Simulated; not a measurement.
System: SnO₂, space group I4_1/amd (No. 141).

The given structure:
```
CELL_PARAMETERS angstrom
-1.98611 1.98611 5.09017
1.98611 -1.98611 5.09017
1.98611 1.98611 -5.09017
ATOMIC_POSITIONS crystal
Sn 0.75000 0.25000 0.50000
Sn 0.00000 0.00000 0.00000
O 0.79700 0.79700 0.00000
O 0.95300 0.45300 0.50000
O 0.20300 0.20300 0.00000
O 0.54700 0.04700 0.50000
```

Method: biaxial strain in the xy plane and strain along z of a crystal, fractional coordinates fixed, by plane-wave density functional theory with PAW datasets, free energies less that of the undisturbed cell. Level: LDA, no spin polarisation.

```
       setting                   value
   wave cutoff                  420 eV
        k mesh                10×10×10
   occupations                Gaussian
smearing width                 0.05 eV
       k shift  (0, 0, 0) (mesh steps)
         start                 relaxed
```

What does the calculation give for the map of the energy change over strain zz and strain xx = yy? The grid: strain zz −0.08, −0.04, 0, 0.04, 0.08 ; strain xx = yy −0.08, −0.04, 0, 0.04, 0.08.

At the origin the energy is lower than all eight neighbouring grid points, so a minimum lies at or close to the given structure. The energy change is least, 0 meV/atom, at strain zz of 0 and strain xx = yy of 0, and largest, 615 meV/atom, at strain zz of −0.08 and strain xx = yy of −0.08. Near the origin the softest direction lies along strain zz, turned by about 25° so that strain xx = yy takes the opposite sign; the curvature across the valley is 3.4 times that along it.

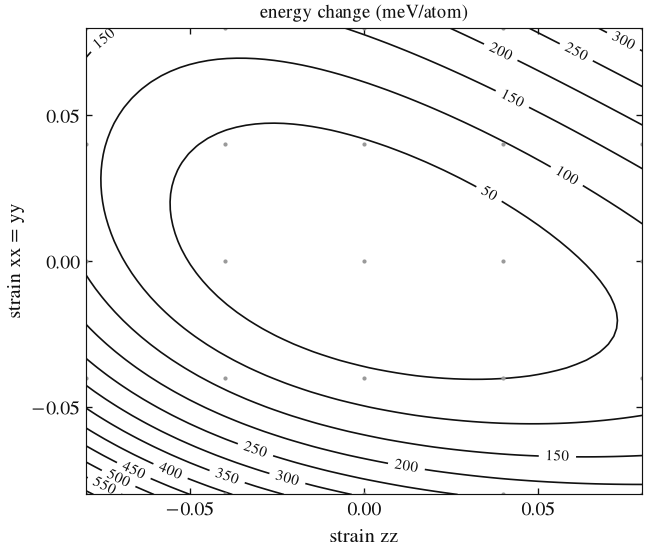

Keep in mind: gap closes along the scan on a mesh chosen for the insulator.

Time and hardware: 25 of the runs behind this (LDA single point; inputs of 6 atoms) needed 4.9 to 11 s of wall time each (median 8.1 s), on 1 to 2 threads of Intel Xeon Platinum 8375C (Ice Lake) or virtual AMD Turin (Zen 5). Launch command of the longest: `dft run input.yaml --threads 1 --pin off --max-ram 2560MiB --backend cpu --events-out ev --progress --plain --runs-dir out`. The hosts were shared, and the program was a development build.
